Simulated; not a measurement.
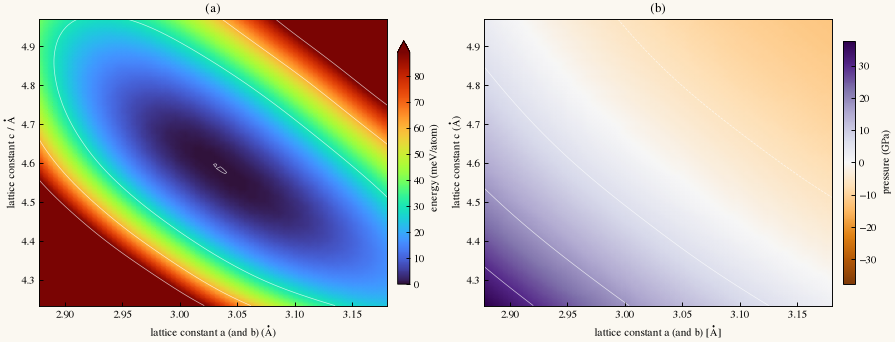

CdAu (P-6m2, No. 187; 2 atoms in the cell). The energy is mapped over the lattice constants a and c of the conventional cell. Coordinates scanned: (1) lattice constant a (and b); (2) lattice constant c. Nothing is relaxed (symmetry fixes all fractional coordinates). The scan uses a 7 × 7 grid. Points are written as (first, second). Energies: meV/atom, counted from the lowest grid point. Method: DFT PBEsol, scalar-relativistic, plane waves, PAW. Settings: cutoff 420 eV, k-mesh 18×18×10 in the order of the run's cell vectors, gaussian smearing 0.15 eV, no spin polarisation.

Panel (a) is the energy; panel (b) is the computed pressure, in GPa.

The picture shows a smooth colour map with a few white contour lines, one colour for all values above the top of the scale. Between grid points the surface is interpolated.

Q: How does the pressure vary over the map, and what is it at the lowest grid point?

A: It runs from −12.4 GPa at (3.180 Å, 4.970 Å) to 37.7 GPa at (2.877 Å, 4.233 Å). At the lowest grid point, (3.029 Å, 4.602 Å), it is 0.0 GPa.

```
lattice constant c ↓, lattice constant a (and b) →  2.877  2.928  2.978  3.029  3.079  3.130  3.180
                                             4.970    2.9   −1.6   −5.1   −7.8   −9.8  −11.3  −12.4
                                             4.847    6.1    1.1   −2.8   −5.8   −8.2   −9.9  −11.3
                                             4.724   10.0    4.5    0.2   −3.3   −6.0   −8.1   −9.8
                                             4.602   14.9    8.8    3.9    0.0   −3.2   −5.8   −7.8
                                             4.479   21.0   14.1    8.6    4.0    0.2   −2.8   −5.3
                                             4.356   28.5   20.7   14.3    8.9    4.5    0.9   −2.0
                                             4.233   37.7   28.8   21.3   15.0    9.9    5.6    2.1
```

Run time: the run behind this (2 atoms in its input) took 5.8 min on one thread of Intel Xeon Gold 6455B (Sapphire Rapids). Launch command: `dft run input.yaml --threads 1 --pin off --max-ram 2048MiB --backend cpu --events-out ev --progress --plain --runs-dir out`. The host was shared, so the time is rough. The program was a development build.
